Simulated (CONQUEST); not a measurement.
System: SnSe (space group Pnma).

Method: DFT in numerical atomic orbitals with pseudopotentials, no spin polarisation; energies at scaled volumes of the given cell, shape and fractions fixed, counted from the fit's minimum, third-order Birch-Murnaghan fit (CONQUEST 1.3). All runs: no spin polarisation.

```
       setting        value
        k mesh        6×6×3
   occupations  Fermi–Dirac
smearing width      0.05 eV
```

Settings that differ: PBEsol: potentials PseudoDojo-NC-PBEsol; LDA: potentials PseudoDojo-NC-LDA.

Describe the result: the energy against volume, with one curve for each functional. The cases: PBEsol; LDA.

The fitted equilibrium volumes, smallest first, are LDA 26.239, PBEsol 26.923 Å³/atom. The fitted bulk moduli, smallest first, are PBEsol 54.8, LDA 58.3 GPa.

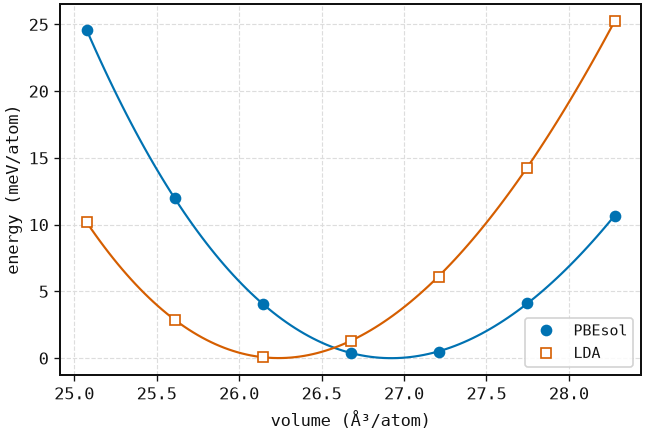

Limits of the calculation: the atomic fractions, and in a volume scan the shape, are frozen while scaling, which makes layered, chain and framework solids too stiff.

Wall times: PBEsol equation of state, 8.5 min on one thread of Intel Xeon 6975P-C (Granite Rapids); LDA equation of state, 9.4 min on one thread of Intel Xeon Platinum 8488C (Sapphire Rapids). The times give a sense of scale, and aren't a controlled comparison. The hosts were shared with other jobs.
